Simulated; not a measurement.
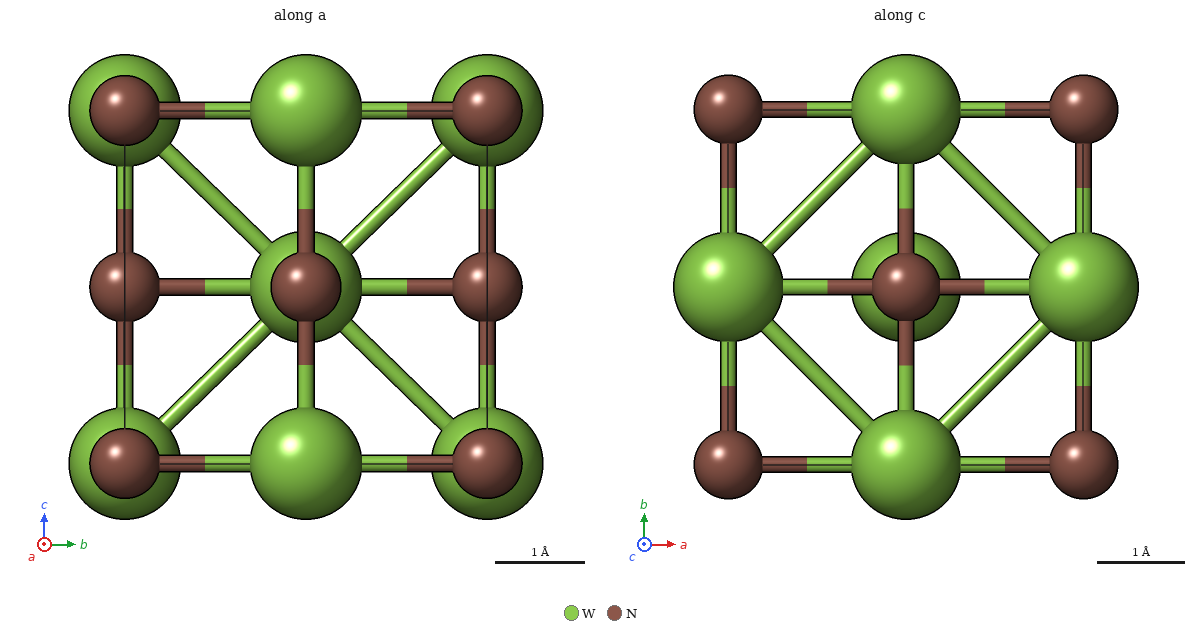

Drawn in the ball-and-stick manner and seen along the a axis and along the c axis. The conventional unit cell is outlined; an atom on or near a face, edge or corner is repeated at each equivalent position.

W$_{3}$N$_{4}$, space group P4/mmm (No. 123), a = 4.11 Å, b = 4.11 Å, c = 4.01 Å, α = 90.00°, β = 90.00°, γ = 90.00°.

Method: DFT PBE, scalar-relativistic, plane waves, PAW; plane waves up to 420 eV, k-points on a 10×10×10 grid, Gaussian smearing of 0.15 eV, no spin polarisation.

> Is it conducting or gapped at this level?

A metal: bands cross the Fermi level.

> Which way would the volume go on relaxing?

The computed pressure is 44.7 GPa (compressed: it would expand). The stress isn't hydrostatic: its largest component is 61.7 GPa in size.

The model was built from a structure as deposited in the Crystallography Open Database. The cell was then strained or its atoms displaced on purpose. It was run through an electronic-structure code as a DFT input.

At this level of theory the run's own cell isn't at rest (compressed, at 45 GPa), so its distances can differ from those at equilibrium, the more so the softer the solid.

Cost: the PBE single point behind this (7 atoms in its input) took 16 s of wall time on 2 threads of Intel Xeon at 2.5 GHz (Skylake/Cascade Lake), with a peak memory of 0.52 GiB. Launch command: `dft run input.yaml --threads 2 --pin off --max-ram 5120MiB --backend cpu --events-out ev --progress --plain --runs-dir out`. The host was shared, so the time is rough. The program was a development build.
